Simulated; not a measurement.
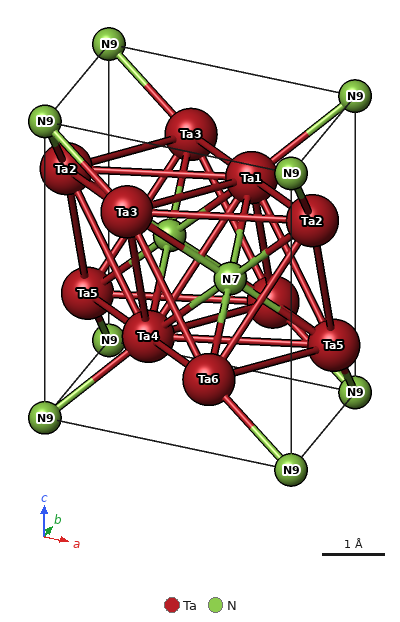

*The starting structure (ball-and-stick view of the cell of the calculation, seen slightly off an axis; atoms are numbered from 1 in the order of the input).*

## Geometry relaxation, with input and output: Ta$_{2}$N (part 1 of 2)

Ta$_{2}$N (P-31m, 9 atoms in the cell), computed with DFT r2SCAN, scalar-relativistic, plane waves, PAW, no spin polarisation.

The structure derives from a Materials Project entry. It belongs to a series of runs on one base structure; here: structure listed in a database for this formula (P-31m, No. 162). Figures and captions count atoms from 1; the log counts them from 0 in places.

Output
```
Engine: dft, x86_64-unknown-linux-gnu
Pseudopotentials: kind: paw
Pseudopotential: Ta, paw, valence charge 13, recommended cutoff 500 eV (meta_gga), Ta.paw
Pseudopotential: N, paw, valence charge 5, recommended cutoff 500 eV (meta_gga), N.paw
Functional definition: r2SCAN
  parameter k0 = 0.174
  parameter k1 = 0.065
  parameter a1 = 4.9479
  exchange = r2scan_x(k0 = k0, k1 = k1, a1 = a1)
  correlation = r2scan_c
Crystal: 9 atoms, lattice volume = 119.998 Å³
Basis set: ecut = 500 eV, 3007 PW (Γ), exchange–correlation on 160×160×160 points (64 copies of the dense FFT grid, shifted against one another)
Bands: 56, of which v1, the nominal top of the filled ones, is band 47 counted from 1 (46 counted from 0)
Symmetry: 12 space group operations
Space group: P-31m (ITA 162), of the structure as read, at distance tolerance 4.9e-5 Å
k-points: 131 of 1152
Non-local potential: Ta, projectors of the file, l = 0: 3, l = 1: 2, l = 2: 2, l = 3: 1
Non-local potential: N, projectors of the file, l = 0: 2, l = 1: 2, l = 2: 1
PAW form: soft (Blöchl's): semilocal exchange-correlation on the pseudo side does not see the compensation charge
PAW frozen core: Ta, regenerated for the run's functional (the file was generated under x = pbe(κ = 0.804, μ = 0.2195149727645171), c = pbe(β = 0.06672455060314922))
PAW frozen core: N, regenerated for the run's functional (the file was generated under x = pbe(κ = 0.804, μ = 0.2195149727645171), c = pbe(β = 0.06672455060314922))
PAW one-centre angular grid: Ta, 590 points (default); XC on 160 Gauss nodes
PAW one-centre angular grid: N, 302 points (default); XC on 160 Gauss nodes
Initial density: superposition of atomic densities (neutral atoms: chi_scale 0, normalization atom), corrected by the library's trained network
Initial wavefunctions: pseudopotential atomic-orbital guess
Functional: x = r2scan, c = r2scan; τ floored in thin density (d = 2e-4 eV/Å³)
SCF iter   1: F=—  HF=-60829.406672 eV  |F-HF|=—  |Δ(HF+E_count)|=         —  Δρ=9.03e-3  dr2=6.24e-2  dr2_τ=4.78e-1  ethr=1.77e-3  ⟨swp⟩=6.9  Hψ=29727  notcnv=0
preconditioner: auto → Kerker (q_TF=auto, 2.615 Å⁻¹)  [metal: Δε(μ)=0.018 eV  Ē_g=8.415 eV  σ=0.100 eV  W_gap=0.10  n_scr=28 (ndim 8)  ℏωp=22.7 eV  f_vac=0.000  D(μ)=2.65/eV (n_scr^D=20)]
SCF iter   2: F=—  HF=-60829.660674 eV  |F-HF|=—  |Δ(HF+E_count)|=   2.54e-1  Δρ=6.65e-3  dr2=3.94e-2  dr2_τ=1.68e-3  ethr=6.71e-5  ⟨swp⟩=2.0  Hψ=14695  notcnv=0  defer=348
SCF iter   3: F=—  HF=-60829.671014 eV  |F-HF|=—  |Δ(HF+E_count)|=   1.03e-2  Δρ=4.08e-3  dr2=1.95e-2  dr2_τ=4.19e-3  ethr=4.23e-5  ⟨swp⟩=2.0  Hψ=10170  notcnv=0  defer=348
SCF iter   4: F=—  HF=-60829.668098 eV  |F-HF|=—  |Δ(HF+E_count)|=   2.92e-3  Δρ=2.10e-3  dr2=5.29e-3  dr2_τ=3.25e-4  ethr=2.09e-5  ⟨swp⟩=2.0  Hψ=8537  notcnv=0  defer=348
SCF iter   5: F=—  HF=-60829.667171 eV  |F-HF|=—  |Δ(HF+E_count)|=   9.26e-4  Δρ=3.51e-4  dr2=1.76e-4  dr2_τ=1.04e-5  ethr=5.69e-6  ⟨swp⟩=2.0  Hψ=9904  notcnv=0  defer=348
SCF iter   6: F=—  HF=-60829.667182 eV  |F-HF|=—  |Δ(HF+E_count)|=   1.06e-5  Δρ=5.62e-5  dr2=4.36e-6  dr2_τ=3.72e-7  ethr=1.89e-7  ⟨swp⟩=2.0  Hψ=9929  notcnv=0  defer=348
SCF iter   7: F=—  HF=-60829.667181 eV  |F-HF|=—  |Δ(HF+E_count)|=   2.94e-7  Δρ=2.05e-5  dr2=3.85e-7  dr2_τ=7.48e-8  ethr=4.69e-9  ⟨swp⟩=2.0  Hψ=9989  notcnv=0  defer=349
SCF iter   8: F=-60829.667182 eV  HF=-60829.667182 eV  |F-HF|=2.26e-9  |Δ(HF+E_count)|=   6.66e-8  Δρ=5.78e-6  dr2=3.33e-8  dr2_τ=3.91e-9  ethr=1.08e-10  ⟨swp⟩=12.4  Hψ=32421  notcnv=0
SCF 1 converged in 8 iterations: F = -60829.667182 eV  dr2 = 3.33e-8
  greatest PAW one-centre occupation: 0.998 electrons in one spin orbital (limit 2), on the Ta atom at site 5 (counted from 0), in its partial waves of l = 0
relax step   1: F+E_penalty+E_count = -60829.66718151 eV  Δ(F+E_penalty+E_count) = +0.000e0 eV  max|allowed force component| = 4.025e-2 eV/Å  Δτ_max = 0.0000 Å  P = -1.205 GPa  Ω = 119.998 Å³  (8 SCF iters, dr2 threshold 1.00e-7 eV, accepted)
Crystal: 9 atoms, lattice volume = 119.146 Å³
Basis set: ecut = 500 eV, 3005 PW (Γ), exchange–correlation on 160×160×160 points (64 copies of the dense FFT grid, shifted against one another)
Initial density: handed on by an earlier stage of this run
Initial wavefunctions: those handed on with the density
iter 1 solved again at ethr=2.41e-6 eV; its pass at ethr=3.10e-3 eV (dr2=2.24e-3 eV) is discarded
SCF iter   1: F=—  HF=-60829.657784 eV  |F-HF|=—  |Δ(HF+E_count)|=         —  Δρ=8.83e-4  dr2=2.12e-3  dr2_τ=1.44e-2  ethr=2.41e-6  ⟨swp⟩=2.1  Hψ=34067  notcnv=0
preconditioner: auto → Kerker (q_TF=auto, 2.618 Å⁻¹)  [metal: Δε(μ)=0.020 eV  Ē_g=8.428 eV  σ=0.100 eV  W_gap=0.11  n_scr=28 (ndim 8)  ℏωp=22.8 eV  f_vac=0.000  D(μ)=2.63/eV (n_scr^D=20)]
SCF iter   2: F=—  HF=-60829.668372 eV  |F-HF|=—  |Δ(HF+E_count)|=   1.06e-2  Δρ=6.20e-4  dr2=8.15e-4  dr2_τ=1.35e-5  ethr=2.28e-6  ⟨swp⟩=2.0  Hψ=12651  notcnv=0
SCF iter   3: F=—  HF=-60829.668334 eV  |F-HF|=—  |Δ(HF+E_count)|=   3.78e-5  Δρ=5.27e-4  dr2=3.60e-4  dr2_τ=6.61e-5  ethr=8.76e-7  ⟨swp⟩=2.0  Hψ=10292  notcnv=0
SCF iter   4: F=—  HF=-60829.668268 eV  |F-HF|=—  |Δ(HF+E_count)|=   6.61e-5  Δρ=2.08e-4  dr2=7.53e-5  dr2_τ=2.91e-6  ethr=3.87e-7  ⟨swp⟩=2.0  Hψ=8982  notcnv=0
SCF iter   5: F=—  HF=-60829.668252 eV  |F-HF|=—  |Δ(HF+E_count)|=   1.65e-5  Δρ=3.25e-5  dr2=1.81e-6  dr2_τ=1.23e-7  ethr=8.10e-8  ⟨swp⟩=2.0  Hψ=10286  notcnv=0
SCF iter   6: F=-60829.668252 eV  HF=-60829.668252 eV  |F-HF|=7.53e-8  |Δ(HF+E_count)|=   8.50e-8  Δρ=1.46e-5  dr2=2.23e-7  dr2_τ=3.49e-8  ethr=9.68e-10  ⟨swp⟩=7.9  Hψ=30923  notcnv=0
SCF 2 converged in 6 iterations: F = -60829.668252 eV  dr2 = 2.23e-7
relax step   2: F+E_penalty+E_count = -60829.66825157 eV  Δ(F+E_penalty+E_count) = -1.070e-3 eV  max|allowed force component| = 3.677e-2 eV/Å  Δτ_max = 0.0046 Å  P = +1.004 GPa  Ω = 119.146 Å³  energy of the carried Pulay correction = +4.215e-4 eV  (6 SCF iters, dr2 threshold 9.00e-7 eV, accepted)
Crystal: 9 atoms, lattice volume = 119.531 Å³
iter 1 solved again at ethr=5.08e-7 eV; its pass at ethr=3.10e-3 eV (dr2=4.72e-4 eV) is discarded
SCF iter   1: F=—  HF=-60829.667466 eV  |F-HF|=—  |Δ(HF+E_count)|=         —  Δρ=4.32e-4  dr2=4.53e-4  dr2_τ=2.91e-3  ethr=5.08e-7  ⟨swp⟩=2.1  Hψ=33823  notcnv=0
preconditioner: auto → Kerker (q_TF=auto, 2.617 Å⁻¹)  [metal: Δε(μ)=0.022 eV  Ē_g=8.402 eV  σ=0.100 eV  W_gap=0.12  n_scr=28 (ndim 8)  ℏωp=22.8 eV  f_vac=0.000  D(μ)=2.64/eV (n_scr^D=20)]
SCF iter   2: F=—  HF=-60829.669609 eV  |F-HF|=—  |Δ(HF+E_count)|=   2.14e-3  Δρ=2.90e-4  dr2=1.62e-4  dr2_τ=3.31e-6  ethr=4.87e-7  ⟨swp⟩=2.0  Hψ=12656  notcnv=0
SCF iter   3: F=—  HF=-60829.669603 eV  |F-HF|=—  |Δ(HF+E_count)|=   5.49e-6  Δρ=2.24e-4  dr2=6.74e-5  dr2_τ=1.24e-5  ethr=1.74e-7  ⟨swp⟩=2.0  Hψ=10290  notcnv=0
SCF iter   4: F=—  HF=-60829.669591 eV  |F-HF|=—  |Δ(HF+E_count)|=   1.24e-5  Δρ=9.03e-5  dr2=1.49e-5  dr2_τ=5.33e-7  ethr=7.25e-8  ⟨swp⟩=2.0  Hψ=8992  notcnv=0
SCF iter   5: F=-60829.669587 eV  HF=-60829.669588 eV  |F-HF|=2.00e-7  |Δ(HF+E_count)|=   3.24e-6  Δρ=1.58e-5  dr2=4.32e-7  dr2_τ=3.10e-8  ethr=9.68e-10  ⟨swp⟩=5.8  Hψ=34543  notcnv=0
SCF 3 converged in 5 iterations: F = -60829.669587 eV  dr2 = 4.32e-7
  greatest PAW one-centre occupation: 0.998 electrons in one spin orbital (limit 2), on the Ta atom at site 4 (counted from 0), in its partial waves of l = 0
relax step   3: F+E_penalty+E_count = -60829.66958746 eV  Δ(F+E_penalty+E_count) = -1.336e-3 eV  max|allowed force component| = 2.254e-3 eV/Å  Δτ_max = 0.0020 Å  P = -0.008 GPa  Ω = 119.531 Å³  energy of the carried Pulay correction = +2.304e-4 eV  (5 SCF iters, dr2 threshold 9.00e-7 eV, accepted)
Crystal: 9 atoms, lattice volume = 119.527 Å³
iter 1 solved again at ethr=3.70e-8 eV; its pass at ethr=3.10e-3 eV (dr2=3.45e-5 eV) is discarded
SCF iter   1: F=—  HF=-60829.669539 eV  |F-HF|=—  |Δ(HF+E_count)|=         —  Δρ=1.14e-4  dr2=3.38e-5  dr2_τ=1.01e-4  ethr=3.70e-8  ⟨swp⟩=2.3  Hψ=33899  notcnv=0
preconditioner: auto → Kerker (q_TF=auto, 2.617 Å⁻¹)  [metal: Δε(μ)=0.019 eV  Ē_g=8.403 eV  σ=0.100 eV  W_gap=0.11  n_scr=28 (ndim 8)  ℏωp=22.8 eV  f_vac=0.000  D(μ)=2.63/eV (n_scr^D=20)]
SCF iter   2: F=—  HF=-60829.669594 eV  |F-HF|=—  |Δ(HF+E_count)|=   5.42e-5  Δρ=5.67e-5  dr2=9.43e-6  dr2_τ=1.98e-7  ethr=3.63e-8  ⟨swp⟩=2.0  Hψ=11006  notcnv=0
SCF iter   3: F=—  HF=-60829.669584 eV  |F-HF|=—  |Δ(HF+E_count)|=   9.73e-6  Δρ=2.02e-5  dr2=1.43e-6  dr2_τ=5.04e-8  ethr=1.01e-8  ⟨swp⟩=2.0  Hψ=8712  notcnv=0
SCF iter   4: F=—  HF=-60829.669584 eV  |F-HF|=—  |Δ(HF+E_count)|=   2.82e-7  Δρ=5.85e-6  dr2=4.60e-8  dr2_τ=2.01e-9  ethr=1.54e-9  ⟨swp⟩=2.6  Hψ=11042  notcnv=0
SCF iter   5: F=-60829.669584 eV  HF=-60829.669584 eV  |F-HF|=7.93e-10  |Δ(HF+E_count)|=   9.36e-9  Δρ=2.19e-6  dr2=4.68e-9  dr2_τ=8.60e-10  ethr=1.26e-11  ⟨swp⟩=6.0  Hψ=28796  notcnv=0
SCF 4 converged in 5 iterations: F = -60829.669584 eV  dr2 = 4.68e-9
relax step   4: F+E_penalty+E_count = -60829.66958362 eV  Δ(F+E_penalty+E_count) = +3.831e-6 eV  max|allowed force component| = 5.982e-3 eV/Å  Δτ_max = 0.0004 Å  P = +0.000 GPa  Ω = 119.527 Å³  energy of the carried Pulay correction = +2.324e-4 eV  (5 SCF iters, dr2 threshold 1.17e-8 eV, rejected (line search))
Crystal: 9 atoms, lattice volume = 119.528 Å³
iter 1 solved again at ethr=1.58e-8 eV; its pass at ethr=3.10e-3 eV (dr2=1.47e-5 eV) is discarded
SCF iter   1: F=—  HF=-60829.669578 eV  |F-HF|=—  |Δ(HF+E_count)|=         —  Δρ=6.93e-5  dr2=1.40e-5  dr2_τ=4.46e-5  ethr=1.58e-8  ⟨swp⟩=2.2  Hψ=33843  notcnv=0
preconditioner: auto → Kerker (q_TF=auto, 2.617 Å⁻¹)  [metal: Δε(μ)=0.021 eV  Ē_g=8.404 eV  σ=0.100 eV  W_gap=0.12  n_scr=28 (ndim 8)  ℏωp=22.8 eV  f_vac=0.000  D(μ)=2.64/eV (n_scr^D=20)]
SCF iter   2: F=—  HF=-60829.669598 eV  |F-HF|=—  |Δ(HF+E_count)|=   2.00e-5  Δρ=3.49e-5  dr2=3.80e-6  dr2_τ=7.17e-8  ethr=1.50e-8  ⟨swp⟩=2.0  Hψ=10937  notcnv=0
SCF iter   3: F=—  HF=-60829.669598 eV  |F-HF|=—  |Δ(HF+E_count)|=   9.27e-7  Δρ=1.19e-5  dr2=5.33e-7  dr2_τ=1.64e-8  ethr=4.08e-9  ⟨swp⟩=2.0  Hψ=8712  notcnv=0
SCF iter   4: F=—  HF=-60829.669597 eV  |F-HF|=—  |Δ(HF+E_count)|=   1.07e-7  Δρ=3.50e-6  dr2=1.68e-8  dr2_τ=1.84e-9  ethr=5.73e-10  ⟨swp⟩=2.9  Hψ=12146  notcnv=0
SCF iter   5: F=—  HF=-60829.669597 eV  |F-HF|=—  |Δ(HF+E_count)|=   2.47e-9  Δρ=1.67e-6  dr2=3.82e-9  dr2_τ=2.84e-10  ethr=1.81e-11  ⟨swp⟩=2.0  Hψ=10268  notcnv=0
SCF iter   6: F=—  HF=-60829.669597 eV  |F-HF|=—  |Δ(HF+E_count)|=  3.93e-10  Δρ=3.02e-7  dr2=9.48e-11  dr2_τ=6.31e-12  ethr=4.11e-12  ⟨swp⟩=2.0  Hψ=10286  notcnv=0
SCF iter   7: F=-60829.669597 eV  HF=-60829.669597 eV  |F-HF|=5.09e-11  |Δ(HF+E_count)|=    0.00e0  Δρ=1.02e-7  dr2=1.81e-11  dr2_τ=1.41e-12  ethr=1.00e-12  ⟨swp⟩=4.3  Hψ=23212  notcnv=0
SCF 5 converged in 7 iterations: F = -60829.669597 eV  dr2 = 1.81e-11
relax step   5: F+E_penalty+E_count = -60829.66959742 eV  Δ(F+E_penalty+E_count) = -9.963e-6 eV  max|allowed force component| = 1.197e-3 eV/Å  Δτ_max = 0.0001 Å  P = +0.001 GPa  Ω = 119.528 Å³  energy of the carried Pulay correction = +2.323e-4 eV  (7 SCF iters, accepted)
Basis set: ecut = 500 eV, 3005 PW (Γ), exchange–correlation on 160×160×144 points (64 copies of the dense FFT grid, shifted against one another)
Initial wavefunctions: pseudopotential atomic-orbital guess (no wavefunctions were taken with the density)
iter 1 solved again at ethr=6.07e-8 eV; its pass at ethr=3.10e-3 eV (dr2=5.64e-5 eV) is discarded
SCF iter   1: F=—  HF=-60829.669387 eV  |F-HF|=—  |Δ(HF+E_count)|=         —  Δρ=9.96e-6  dr2=1.26e-8  dr2_τ=1.13e-7  ethr=6.07e-8  ⟨swp⟩=4.1  Hψ=52457  notcnv=0
SCF iter   2: F=—  HF=-60829.669387 eV  |F-HF|=—  |Δ(HF+E_count)|=   3.42e-7  Δρ=5.29e-6  dr2=3.94e-9  dr2_τ=4.75e-9  ethr=1.36e-11  ⟨swp⟩=3.2  Hψ=15567  notcnv=0
SCF iter   3: F=—  HF=-60829.669387 eV  |F-HF|=—  |Δ(HF+E_count)|=   5.60e-9  Δρ=8.91e-7  dr2=5.96e-10  dr2_τ=2.27e-10  ethr=4.24e-12  ⟨swp⟩=2.0  Hψ=10245  notcnv=0
SCF iter   4: F=-60829.669387 eV  HF=-60829.669387 eV  |F-HF|=2.18e-11  |Δ(HF+E_count)|=  2.91e-11  Δρ=1.96e-7  dr2=3.91e-11  dr2_τ=5.58e-12  ethr=1.00e-12  ⟨swp⟩=6.5  Hψ=29315  notcnv=0
SCF 6 converged in 4 iterations: F = -60829.669387 eV  dr2 = 3.91e-11
relax step   6: F+E_penalty+E_count = -60829.66938749 eV  Δ(F+E_penalty+E_count) = +2.099e-4 eV  max|allowed force component| = 1.199e-3 eV/Å  Δτ_max = 0.0000 Å  P = +0.001 GPa  Ω = 119.528 Å³  stress off target by 2.14e-3 GPa  SCF on the basis re-selected at this cell (its energy is not comparable with the rows above)  (4 SCF iters)
```

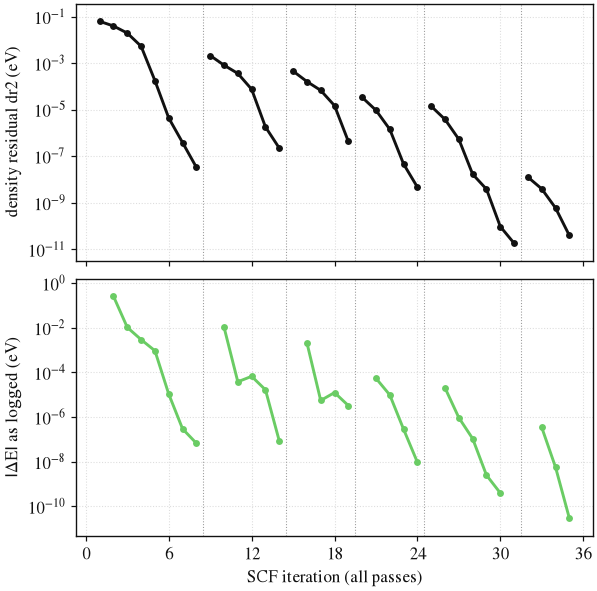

*Convergence of the self-consistent field: density residual dr2 and size of the energy change against the SCF iteration. The dotted lines part the SCF passes of the relaxation: geometry steps, rejected trials and re-solves on a re-selected basis.*

The 6 passes take 4 to 8 iterations each, 35 in all.

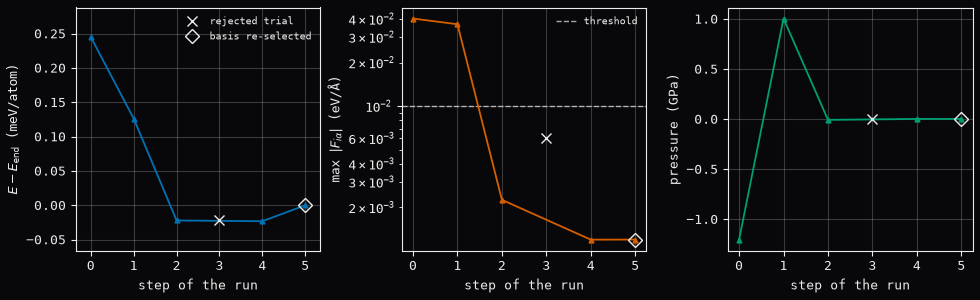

*Progress of the relaxation, step by step (the first geometry is step 0 here and step 1 in the log).*

The atoms keep their places relative to the cell (all moves are under 0.005 Å). After 4 geometry steps the energy has fallen by 0.3 meV per atom. The largest force component goes from 0.04 to 0.0012 eV/Å. The pressure goes from −1.20 to 0.00 GPa. The line search rejected the trial step at point 3 (counted from 0) and went back. A last SCF at the same geometry on a re-selected plane-wave basis shifts the energy by +0.0 meV per atom.

```
basis re-selected at this cell: Δ(F+E_penalty+E_count) = +2.099e-4 eV, ΔP = -0.000 GPa vs the last step (what re-selecting the basis moved, of the pressure what is left beyond the Pulay correction that the steps carried, after the strain that the cell walked since its last selection, with what the two solves' SCF thresholds leave and, on support functions, any second-order correction that the steps lacked; it is no measure of the basis error at this ecutwfc). The dense FFT grid was sized anew with the basis: this SCF ran on 40×40×36 points, the steps before it on 40×40×40, so part of this shift can come from that change (see relax.cell in the input reference). This SCF's stress stands 2.14e-3 GPa from its target on what of the cell is left free (relax.cell.stress_tol is 5.00e-2 GPa) and its largest allowed force component is 1.20e-3 eV/Å (relax.f_tol is 1.00e-2 eV/Å): within both
SCF converged after 4 iterations
Free energy (F): -60829.669387 eV
Harris-Foulkes:  -60829.669387 eV  (|F-HF|=2.18e-11)
Internal energy: -60829.656201 eV  (E = F + TS)
E sigma→0 (E₀):  -60829.662794 eV
Entropy (-TS):   -0.013187 eV (-1.465 meV/atom)
Fermi energy:    19.947979 eV
```

The r2SCAN cell relaxation behind this (9 atoms in its input) needed 5 min on one thread of Intel Xeon 6975P-C (Granite Rapids), with a peak memory of 1.2 GiB. Launch command: `dft run input.yaml --threads 1 --pin off --max-ram 2560MiB --backend cpu --events-out ev --progress --plain --runs-dir out`. The host was shared with other jobs. The program was a development build.
